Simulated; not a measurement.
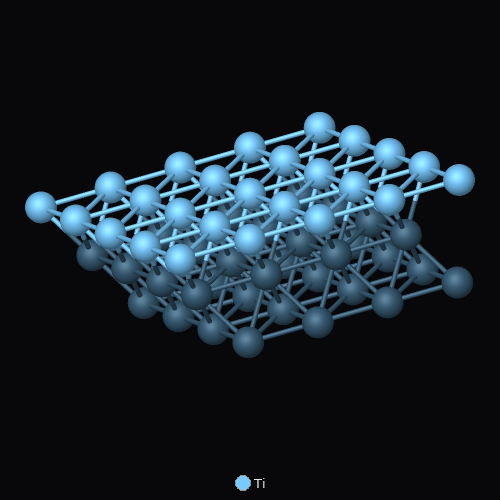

The system is Cl on a Ti(111) slab cut from the Fm-3m phase, its upper half relaxed before the scan (12 atoms of substrate and one adsorbate in a 2 × 2 cell); the picture shows it without the atoms that are moved over the map. Cl is moved over the surface cell; relaxed at each place: the height of the adsorbate's atoms; substrate rigid; the origin of the map has the adsorbate above Ti9. Places are given modulo a cell vector. The map is drawn in real space over the plane of the surface. The grid has 6 × 6 points; 10 points were computed and 26 follow by symmetry. Places are given in fractions of the 1 × 1 surface cell. All energies are given in eV relative to the lowest grid point. All numbers below come from DFT PBE, scalar-relativistic, plane waves, PAW. Settings: cutoff 420 eV, k-mesh 6×6×1, gaussian smearing 0.1 eV, no spin polarisation.

Range: position of Cl13 along the first surface vector from 0.000 to 0.833; position of Cl13 along the second surface vector from 0.000 to 0.833.

Question: What will the energy surface look like?

Answer: The lowest grid point is at a threefold hollow over a third-layer Ti atom, (4/6, 2/6) of the cell vectors. A higher local minimum lies near a threefold hollow over a second-layer Ti atom, (2/6, 4/6) of the cell vectors (0.09 eV above the lowest at that grid point). The highest grid point, the top site over a surface Ti atom, (0/6, 0/6) of the cell vectors, lies 0.85 eV above the lowest. On the interpolated surface the easiest way out of the lowest well to the well at a threefold hollow over a second-layer Ti atom, (2/6, 4/6) of the cell vectors passes a barrier of about 0.16 eV. At the lowest point the adsorbate has 3 Ti at 2.49 Å as nearest neighbours, at the highest 1 Ti at 2.27 Å. Its relaxed height above the top atom is 1.84 Å at the lowest and 2.27 Å at the highest point.

```
second ↓, first →   0/6   1/6   2/6   3/6   4/6   5/6
              5/6  0.75  0.56  0.22  0.22  0.56  0.75
              4/6  0.44  0.22  0.09  0.22  0.44  0.54
              3/6  0.16  0.22  0.22  0.16  0.17  0.17
              2/6  0.44  0.56  0.44  0.17  0.00  0.17
              1/6  0.75  0.75  0.54  0.17  0.17  0.54
              0/6  0.85  0.75  0.44  0.16  0.44  0.75
```

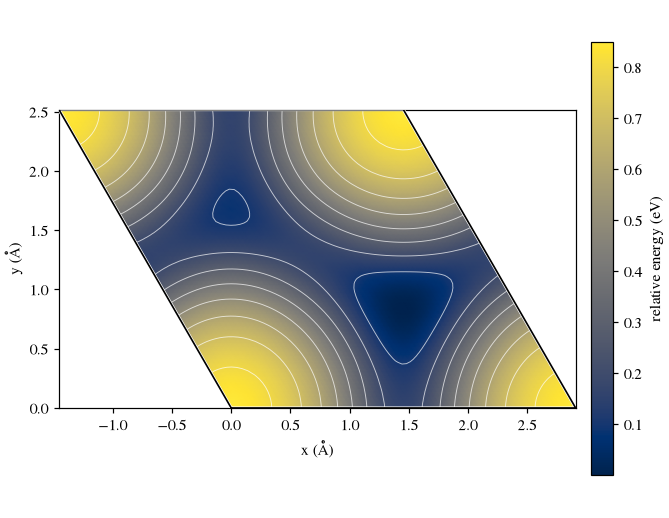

The picture shows a smooth colour map with a few white contour lines, the outline of one cell of the plane. Between grid points the surface is interpolated.

The whole map (10 points run) took 35 min on 2 threads of Arm Neoverse N1 (shared host).

PAW datasets: the set soft_1.
